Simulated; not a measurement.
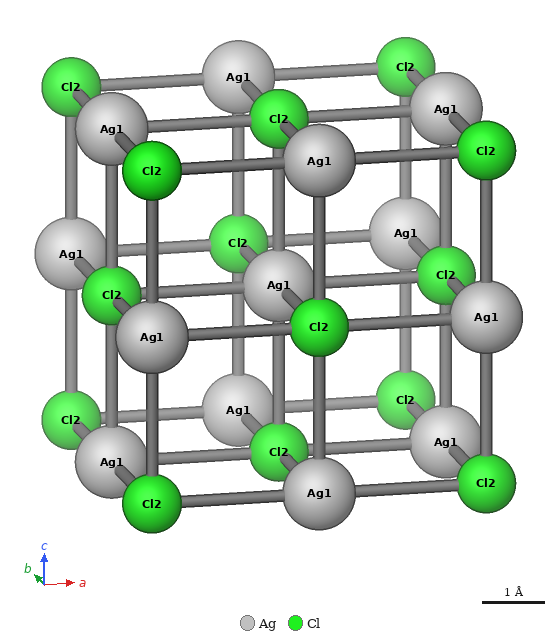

Reference structure: a symmetric starting cell of AgCl. A ball-and-stick model of the conventional cell (4 times the calculation's cell), seen slightly off an axis. Lengths and directions refer to the drawn axes.

Computed with DFT PBEsol, scalar-relativistic, plane waves, PAW. (plane-wave cutoff 420 eV; k-point mesh 8 × 8 × 8; occupations gaussian; smearing width 0.02 eV; no spin polarisation)

Change: All lengths are scaled by +1.0 % (volume +2.9 %), the atoms keeping their fractional coordinates. No relaxation follows. The starting cell wasn't computed here and needn't be at equilibrium, so the pressure needn't be due to the change alone.

> What does the calculation give for the changed structure?

Near-neighbour distances before and after: Ag–Cl 2.773 → 2.800 Å. The space group stays Fm-3m (No. 225). The pressure is −3.7 GPa (not all of it need come from the change, since the unchanged cell can be under pressure at this level too). All forces vanish by symmetry.

The PBEsol single point behind this (2 atoms in its input) took 3.2 s (wall time) on one thread (processor not recorded). The command was `dft run input.yaml --threads 1 --pin off --max-ram 1331MiB --backend cpu --events-out ev --progress --plain --runs-dir out`. The program was a development build.
